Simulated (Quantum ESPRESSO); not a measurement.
NiSi$_{2}$: single-point calculation (part 2 of 2)

The same run, continued: NiSi$_{2}$ (3 atoms in the cell); Kohn-Sham DFT of a periodic cell, PBE, PseudoDojo 0.5 SR PBE standard, spin-polarised (Quantum ESPRESSO 7.5); cutoff 1333.36 eV, 9×9×9 k-mesh, fermi-dirac of 0.05 eV, collinear spins. The structure derives from an entry of the Crystallography Open Database.

Output, continued
```
   -91.2503 -51.6388 -51.6385 -51.6383   3.5174   4.8602   6.2660   8.4222
     8.8773   9.7796   9.9168  10.5928  10.6976  13.5565  16.6294  18.2360
    19.7684  21.8219  22.7736  22.8333  25.4119  26.6604  27.5214

          k =-0.0000-0.4714 0.4714 (  4358 PWs)   bands (ev):

   -91.2503 -51.6387 -51.6387 -51.6382   3.6060   4.3784   6.3769   8.6246
     9.0760   9.4635  10.1444  10.4711  11.1649  13.8330  17.2917  18.6432
    18.8026  21.1140  21.1935  21.7647  25.1290  27.7850  28.2239

          k = 0.6285 0.0000-0.0000 (  4348 PWs)   bands (ev):

   -91.2503 -51.6390 -51.6383 -51.6383   3.1152   5.8297   6.1250   8.7847
     8.7847   9.9453   9.9453  10.0398  10.3147  13.0005  14.8454  21.0858
    21.4105  21.4105  22.6663  24.7776  24.7776  27.0557  27.1342

          k =-0.0000-0.6285 0.6285 (  4368 PWs)   bands (ev):

   -91.2503 -51.6389 -51.6384 -51.6383   3.6263   5.4440   5.7592   8.5346
     8.8852   9.7696   9.8422  10.2860  10.4169  13.2128  15.2397  19.7390
    21.1891  23.0441  23.3373  23.6787  23.8353  27.4797  27.9578

          k = 0.3143 0.1571-0.0000 (  4384 PWs)   bands (ev):

   -91.2504 -51.6385 -51.6382 -51.6381   0.7349   6.5981   8.1059   8.5835
     9.3180  10.0626  10.9146  11.4393  12.8695  14.0805  16.1817  17.0694
    17.0894  19.2138  19.9567  21.6619  21.8988  25.3927  26.6754

          k = 0.3928 0.2357-0.0786 (  4354 PWs)   bands (ev):

   -91.2503 -51.6387 -51.6383 -51.6381   1.6067   5.5664   7.9319   8.7608
     9.1055   9.9183  10.1690  10.9551  12.0817  14.4826  15.8234  17.6184
    17.6957  19.2150  21.2094  23.0823  23.9406  25.0532  27.4432

          k =-0.2357-0.3928 0.5500 (  4376 PWs)   bands (ev):

   -91.2503 -51.6389 -51.6383 -51.6382   2.7550   4.2119   7.9362   8.4774
     9.1238   9.8141  10.1097  10.8140  11.4940  14.5582  15.5279  18.1292
    18.6795  19.3662  21.5101  23.0272  25.5147  26.2994  26.5082

          k = 0.4714 0.1571-0.0000 (  4369 PWs)   bands (ev):

   -91.2503 -51.6387 -51.6383 -51.6382   1.8928   5.9562   7.8118   8.1823
     8.8101   9.9544  10.2516  10.6206  11.3479  13.6839  15.8284  17.7227
    19.6750  20.3526  22.2701  23.0155  24.5227  24.9471  26.9519

          k =-0.1571-0.4714 0.6285 (  4369 PWs)   bands (ev):

   -91.2503 -51.6388 -51.6384 -51.6383   2.9207   5.0227   7.2079   7.7557
     9.1132   9.7705  10.0984  10.4681  11.0974  14.1468  16.5933  17.2320
    20.2011  20.5499  21.7718  24.4226  24.7294  25.5879  26.8847

          k =-0.0786-0.3928 0.5500 (  4359 PWs)   bands (ev):

   -91.2503 -51.6388 -51.6385 -51.6382   3.7121   4.1614   6.8624   7.8585
     9.2752   9.6730  10.0372  10.4877  11.1336  14.5138  16.1565  18.8495
    19.4697  19.8988  21.0975  23.4746  25.8471  26.3814  27.1005

          k = 0.0000-0.3143 0.4714 (  4364 PWs)   bands (ev):

   -91.2503 -51.6387 -51.6385 -51.6382   2.5570   5.0796   7.1468   8.3389
     9.2012   9.5621  10.3212  10.3891  11.5421  15.0123  15.4270  18.2226
    18.8304  20.9257  21.0234  22.0909  24.2328  26.6107  27.7501

          k =-0.0786-0.5500 0.7071 (  4356 PWs)   bands (ev):

   -91.2503 -51.6389 -51.6384 -51.6383   3.3194   5.6034   6.0406   7.9633
     9.1238   9.7875   9.9485  10.2675  10.7122  13.5392  15.6126  18.5806
    21.4756  22.3146  22.3743  23.5432  25.0986  26.4342  27.3869

          k =-0.0000-0.4714 0.6285 (  4362 PWs)   bands (ev):

   -91.2503 -51.6388 -51.6385 -51.6383   4.0045   4.8119   5.9263   7.6170
     9.3691   9.6789   9.9058  10.3318  10.8758  14.0514  16.8133  17.4481
    20.6791  21.0555  22.6062  24.2712  25.0386  26.1352  27.0943

          k =-0.0786-0.3928 0.7071 (  4347 PWs)   bands (ev):

   -91.2503 -51.6387 -51.6386 -51.6383   3.9127   4.7154   6.6075   6.8564
     9.5055   9.6816   9.9435  10.2957  11.0239  15.1270  15.9489  17.7424
    19.4189  21.3876  22.2094  24.6531  25.3864  25.8115  26.4811

 ------ SPIN DOWN ----------

          k = 0.0000 0.0000 0.0000 (  4381 PWs)   bands (ev):

   -91.2504 -51.6379 -51.6379 -51.6379  -0.4690   8.1903   8.1903   8.1903
     9.9171   9.9171  13.0866  15.1179  15.1179  15.1179  15.6617  15.6617
    15.6617  18.1146  18.1146  18.1146  20.3337  20.3337  22.5646

          k = 0.0786 0.0786-0.0786 (  4381 PWs)   bands (ev):

   -91.2504 -51.6381 -51.6380 -51.6380  -0.2860   7.8185   8.2481   8.2481
     9.8837   9.8837  12.7009  13.9983  14.3778  14.3778  16.3449  16.3449
    17.3013  17.6250  17.6250  17.8575  21.4692  21.4692  23.3852

          k = 0.1571 0.1571-0.1571 (  4375 PWs)   bands (ev):

   -91.2504 -51.6384 -51.6380 -51.6380   0.2572   6.8143   8.3938   8.3938
     9.8351   9.8351  11.2578  13.4867  13.4867  14.3448  16.0287  16.0287
    17.0246  18.4580  18.4580  19.1561  23.5703  23.5703  25.6117

          k = 0.2357 0.2357-0.2357 (  4395 PWs)   bands (ev):

   -91.2504 -51.6387 -51.6381 -51.6381   1.1411   5.3942   8.5418   8.5418
     9.8900   9.8900  10.2211  12.6424  12.6424  14.8546  15.5012  15.5012
    16.4069  20.1559  20.1559  20.8397  25.9100  25.9100  27.2664

          k = 0.3143 0.3143-0.3143 (  4374 PWs)   bands (ev):

   -91.2504 -51.6390 -51.6381 -51.6381   2.3058   3.8725   8.6119   8.6119
     9.7448  10.0601  10.0601  12.0340  12.0340  15.1430  15.2534  15.2534
    16.0536  22.0463  22.0463  22.7325  25.1003  25.1003  25.2229

          k = 0.1571 0.0000-0.0000 (  4380 PWs)   bands (ev):

   -91.2504 -51.6381 -51.6380 -51.6380  -0.2251   7.8383   8.2130   8.2130
     9.7612   9.9635  13.0411  13.4776  13.4776  14.6133  15.9064  16.5478
    17.5891  17.5891  18.4640  18.4640  20.4014  22.2268  23.5970

          k = 0.2357 0.0786-0.0786 (  4392 PWs)   bands (ev):

   -91.2504 -51.6383 -51.6380 -51.6380   0.1980   7.1618   8.2883   8.3405
     9.5861   9.9916  11.7193  12.6943  13.2720  14.0893  16.2015  16.5019
    17.5445  18.0861  19.2732  19.4808  21.6878  23.7759  25.2361

          k = 0.3143 0.1571-0.1571 (  4363 PWs)   bands (ev):

   -91.2504 -51.6386 -51.6381 -51.6381   0.9687   5.9539   8.4287   8.4814
     9.4959  10.0429  10.4147  12.0447  12.5311  14.1539  16.4561  16.6587
    17.2214  17.9285  20.9044  21.2702  23.8902  25.8452  27.2914

          k = 0.3928 0.2357-0.2357 (  4370 PWs)   bands (ev):

   -91.2504 -51.6389 -51.6382 -51.6381   2.0489   4.4788   8.4759   8.5733
     9.4858   9.9037  10.1191  11.6265  11.7618  14.2324  16.0091  16.7848
    16.9041  19.4725  22.6189  23.1279  24.8126  24.9036  26.9849

          k =-0.2357-0.3928 0.3928 (  4374 PWs)   bands (ev):

   -91.2504 -51.6390 -51.6382 -51.6381   2.8380   3.5697   8.3502   8.6908
     9.4543   9.9754  10.0854  11.2848  11.7785  14.3962  15.6331  16.4149
    17.2391  21.5166  21.8626  22.3898  25.5949  25.6183  25.8671

          k =-0.1571-0.3143 0.3143 (  4369 PWs)   bands (ev):

   -91.2504 -51.6388 -51.6382 -51.6381   1.6589   4.9690   8.2262   8.7409
     9.6887   9.8378  10.0980  11.3661  12.5185  14.7542  15.4770  15.9473
    17.7647  19.8778  20.2864  23.1378  24.2503  25.9533  27.8323

          k =-0.0786-0.2357 0.2357 (  4376 PWs)   bands (ev):

   -91.2504 -51.6385 -51.6381 -51.6380   0.6744   6.3649   8.1681   8.6174
     9.6148   9.9829  10.7541  11.8007  13.6044  15.1435  15.4509  15.6067
    18.1970  18.3143  18.8008  21.3156  22.8523  25.7858  26.6243

          k =-0.0000-0.1571 0.1571 (  4385 PWs)   bands (ev):

   -91.2504 -51.6382 -51.6380 -51.6380   0.0171   7.3587   8.1830   8.4002
     9.7401   9.9315  12.2526  12.3320  14.5798  14.8523  15.2816  16.3994
    17.2877  17.7742  18.3984  19.3010  21.4113  23.4489  24.6058

          k = 0.3143 0.0000-0.0000 (  4368 PWs)   bands (ev):

   -91.2504 -51.6384 -51.6381 -51.6381   0.4984   7.1207   8.3019   8.3019
     9.1838  10.0830  11.9408  11.9408  12.2416  13.0042  15.5237  17.8123
    18.9638  18.9638  20.5031  20.5031  20.5950  24.0408  26.0448

          k = 0.3928 0.0786-0.0786 (  4384 PWs)   bands (ev):

   -91.2504 -51.6386 -51.6382 -51.6382   1.1473   6.4400   8.3396   8.4142
     8.7820  10.1469  10.5628  11.3382  11.6919  13.3703  15.7207  18.3674
    18.5899  19.0250  21.9895  22.1743  22.1813  25.3514  27.3101

          k = 0.4714 0.1571-0.1571 (  4350 PWs)   bands (ev):

   -91.2504 -51.6388 -51.6383 -51.6382   2.1140   5.2545   7.9511   8.5884
     8.7071   9.8995  10.1524  10.9926  11.2159  13.6870  16.9178  17.4609
    18.5745  19.0881  23.4015  24.0822  24.3924  24.7942  25.7591

          k =-0.1571-0.4714 0.4714 (  4369 PWs)   bands (ev):

   -91.2503 -51.6389 -51.6384 -51.6382   3.2794   3.9167   7.5021   8.7904
     8.7914   9.8743   9.9925  10.8191  11.1919  13.9022  16.7895  17.9290
    18.7919  19.6834  22.0996  22.4112  26.1518  26.4334  27.4905

          k =-0.0786-0.3928 0.3928 (  4368 PWs)   bands (ev):

   -91.2503 -51.6388 -51.6384 -51.6381   2.4994   4.7072   7.3446   8.9905
     9.1516   9.4739  10.2375  10.5848  11.8276  14.2124  16.3194  17.3223
    19.9009  20.1857  20.4062  21.2737  25.0406  26.4367  28.2902

          k =-0.0000-0.3143 0.3143 (  4375 PWs)   bands (ev):

   -91.2504 -51.6386 -51.6383 -51.6381   1.4346   5.7571   7.6545   8.9205
     9.3872   9.8701  10.1425  10.8826  12.7177  14.7305  15.8978  16.3919
    18.7610  19.1949  19.8955  22.3738  23.9387  24.7705  28.2565

          k = 0.4714 0.0000-0.0000 (  4368 PWs)   bands (ev):

   -91.2504 -51.6387 -51.6382 -51.6382   1.6672   6.4806   7.7532   8.4981
     8.4981  10.2221  10.6023  10.7438  10.7438  12.9980  15.0362  20.1399
    20.1399  20.2753  20.8664  23.5152  23.5152  25.4866  27.0262

          k = 0.5500 0.0786-0.0786 (  4355 PWs)   bands (ev):

   -91.2503 -51.6389 -51.6383 -51.6383   2.4936   5.9285   6.8574   8.5217
     8.6636   9.9185  10.1455  10.4660  10.6808  13.2407  15.3485  19.2630
    20.2726  21.2607  22.6914  24.7273  24.8049  25.5162  25.9292

          k =-0.0786-0.5500 0.5500 (  4368 PWs)   bands (ev):

   -91.2503 -51.6389 -51.6385 -51.6383   3.5175   4.8602   6.2661   8.4222
     8.8773   9.7796   9.9168  10.5928  10.6976  13.5566  16.6295  18.2361
    19.7685  21.8220  22.7737  22.8333  25.4120  26.6604  27.5230

          k =-0.0000-0.4714 0.4714 (  4358 PWs)   bands (ev):

   -91.2503 -51.6387 -51.6387 -51.6382   3.6061   4.3784   6.3770   8.6246
     9.0761   9.4635  10.1444  10.4711  11.1649  13.8330  17.2917  18.6432
    18.8026  21.1141  21.1936  21.7648  25.1291  27.7851  28.2239

          k = 0.6285 0.0000-0.0000 (  4348 PWs)   bands (ev):

   -91.2503 -51.6390 -51.6383 -51.6383   3.1153   5.8297   6.1250   8.7847
     8.7847   9.9453   9.9453  10.0398  10.3147  13.0005  14.8455  21.0859
    21.4106  21.4106  22.6663  24.7777  24.7777  27.0559  27.1342

          k =-0.0000-0.6285 0.6285 (  4368 PWs)   bands (ev):

   -91.2503 -51.6390 -51.6384 -51.6383   3.6263   5.4440   5.7593   8.5347
     8.8852   9.7695   9.8422  10.2860  10.4169  13.2128  15.2398  19.7391
    21.1891  23.0441  23.3374  23.6788  23.8354  27.4798  27.9579

          k = 0.3143 0.1571-0.0000 (  4384 PWs)   bands (ev):

   -91.2504 -51.6385 -51.6382 -51.6381   0.7349   6.5981   8.1060   8.5835
     9.3180  10.0625  10.9146  11.4393  12.8695  14.0805  16.1818  17.0694
    17.0894  19.2138  19.9568  21.6620  21.8989  25.3927  26.6754

          k = 0.3928 0.2357-0.0786 (  4354 PWs)   bands (ev):

   -91.2504 -51.6387 -51.6383 -51.6381   1.6067   5.5665   7.9319   8.7608
     9.1055   9.9183  10.1690  10.9551  12.0817  14.4826  15.8235  17.6184
    17.6958  19.2151  21.2095  23.0824  23.9407  25.0533  27.4433

          k =-0.2357-0.3928 0.5500 (  4376 PWs)   bands (ev):

   -91.2503 -51.6389 -51.6383 -51.6382   2.7551   4.2119   7.9362   8.4774
     9.1238   9.8141  10.1097  10.8140  11.4940  14.5582  15.5279  18.1293
    18.6796  19.3663  21.5102  23.0273  25.5148  26.2995  26.5083

          k = 0.4714 0.1571-0.0000 (  4369 PWs)   bands (ev):

   -91.2504 -51.6387 -51.6383 -51.6382   1.8928   5.9562   7.8118   8.1823
     8.8101   9.9544  10.2516  10.6206  11.3479  13.6840  15.8285  17.7227
    19.6751  20.3527  22.2702  23.0156  24.5228  24.9472  26.9509

          k =-0.1571-0.4714 0.6285 (  4369 PWs)   bands (ev):

   -91.2503 -51.6388 -51.6384 -51.6383   2.9207   5.0228   7.2080   7.7557
     9.1132   9.7705  10.0984  10.4681  11.0974  14.1469  16.5934  17.2321
    20.2012  20.5499  21.7719  24.4227  24.7294  25.5880  26.8848

          k =-0.0786-0.3928 0.5500 (  4359 PWs)   bands (ev):

   -91.2503 -51.6388 -51.6386 -51.6382   3.7122   4.1614   6.8624   7.8586
     9.2752   9.6730  10.0372  10.4877  11.1336  14.5139  16.1566  18.8495
    19.4698  19.8988  21.0976  23.4746  25.8472  26.3815  27.1006

          k = 0.0000-0.3143 0.4714 (  4364 PWs)   bands (ev):

   -91.2503 -51.6387 -51.6385 -51.6382   2.5570   5.0796   7.1469   8.3389
     9.2012   9.5621  10.3212  10.3891  11.5421  15.0124  15.4271  18.2226
    18.8305  20.9258  21.0234  22.0910  24.2329  26.6108  27.7501

          k =-0.0786-0.5500 0.7071 (  4356 PWs)   bands (ev):

   -91.2503 -51.6389 -51.6384 -51.6383   3.3195   5.6034   6.0406   7.9633
     9.1239   9.7874   9.9485  10.2675  10.7121  13.5392  15.6127  18.5806
    21.4757  22.3147  22.3743  23.5433  25.0986  26.4343  27.3869

          k =-0.0000-0.4714 0.6285 (  4362 PWs)   bands (ev):

   -91.2503 -51.6388 -51.6385 -51.6383   4.0046   4.8119   5.9264   7.6170
     9.3691   9.6789   9.9058  10.3318  10.8758  14.0515  16.8134  17.4482
    20.6791  21.0556  22.6063  24.2712  25.0386  26.1353  27.0944

          k =-0.0786-0.3928 0.7071 (  4347 PWs)   bands (ev):

   -91.2503 -51.6387 -51.6386 -51.6383   3.9127   4.7154   6.6075   6.8564
     9.5055   9.6815   9.9434  10.2957  11.0239  15.1271  15.9489  17.7424
    19.4190  21.3877  22.2094  24.6531  25.3865  25.8116  26.4812

     the Fermi energy is    13.4263 ev

!    total energy              =    -352.58311768 Ry
     estimated scf accuracy    <          3.5E-10 Ry
     smearing contrib. (-TS)   =      -0.00055627 Ry
     internal energy E=F+TS    =    -352.58256141 Ry

     The total energy is F=E-TS. E is the sum of the following terms:
     one-electron contribution =    -261.15849739 Ry
     hartree contribution      =     143.62928919 Ry
     xc contribution           =     -49.25988932 Ry
     ewald contribution        =    -185.79346389 Ry

     total magnetization       =     0.00 Bohr mag/cell
     absolute magnetization    =     0.00 Bohr mag/cell

     convergence has been achieved in  13 iterations

     Forces acting on atoms (cartesian axes, Ry/au):

     atom    1 type  1   force =     0.00000000   -0.00000000    0.00000000
     atom    2 type  2   force =    -0.00000000    0.00000000    0.00000000
     atom    3 type  2   force =     0.00000000   -0.00000000    0.00000000

     Total force =     0.000000     Total SCF correction =     0.000000

     Computing stress (Cartesian axis) and pressure

          total   stress  (Ry/bohr**3)                   (kbar)     P=       38.95
   0.00026477   0.00000000  -0.00000000           38.95        0.00       -0.00
  -0.00000000   0.00026477   0.00000000           -0.00       38.95        0.00
   0.00000000   0.00000000   0.00026477            0.00        0.00       38.95

=------------------------------------------------------------------------------=
   JOB DONE.
=------------------------------------------------------------------------------=
```

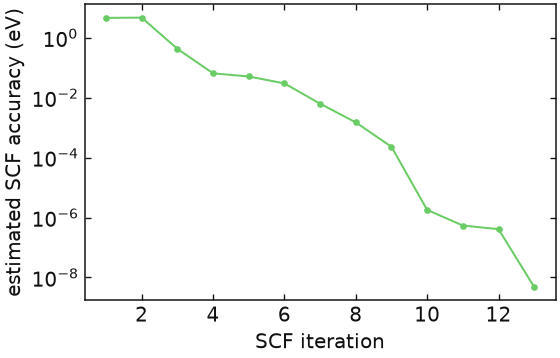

*Convergence of the self-consistent field: estimated SCF accuracy against the iteration.*

The field takes 13 iterations in all.

This output came from the following input.

Input file
```
&CONTROL
  calculation = 'scf'
  prefix = 'pwscf'
  outdir = './tmp'
  pseudo_dir = './pseudo'
  tprnfor = .true.
  tstress = .true.
  disk_io = 'nowf'
/
&SYSTEM
  ibrav = 0
  nat = 3
  ntyp = 2
  ecutwfc = 98
  nbnd = 23
  occupations = 'smearing'
  smearing = 'fd'
  degauss = 0.00367493
  nspin = 2
  starting_magnetization(1) = 0.0556
  starting_magnetization(2) = 0
/
&ELECTRONS
  conv_thr = 6d-10
  electron_maxstep = 120
  mixing_beta = 0.3
/
ATOMIC_SPECIES
Ni    58.6934 Ni.upf
Si    28.0850 Si.upf
CELL_PARAMETERS angstrom
   0.0000000000    2.7030000000    2.7030000000
   2.7030000000    0.0000000000    2.7030000000
   2.7030000000    2.7030000000    0.0000000000
ATOMIC_POSITIONS crystal
Ni     0.0000000000    0.0000000000    0.0000000000
Si     0.7500000000    0.7500000000    0.7500000000
Si     0.2500000000    0.2500000000    0.2500000000
K_POINTS automatic
9 9 9 0 0 0
```

Command:
```bash
OMP_NUM_THREADS=1 pw.x -in pw.in > pw.out
```

Results in brief

```tsv
quantity	value
outcome	converged
space group (tolerance 0.01 Å)	Fm-3m (225)
electrons treated	26
free energy	−4797.1377 eV
Fermi energy	13.426 eV
gap on the k-point mesh	none (metallic)
net moment of the cell	0.00 μB
integrated absolute moment	0.00 μB
pressure	3.89 GPa
largest force (length of the vector)	under 0.001 eV/Å
hardware	1 thread of Intel Xeon (Granite Rapids), 192 GiB of memory available, shared host
wall time	77 s
peak memory	0.19 GiB
```
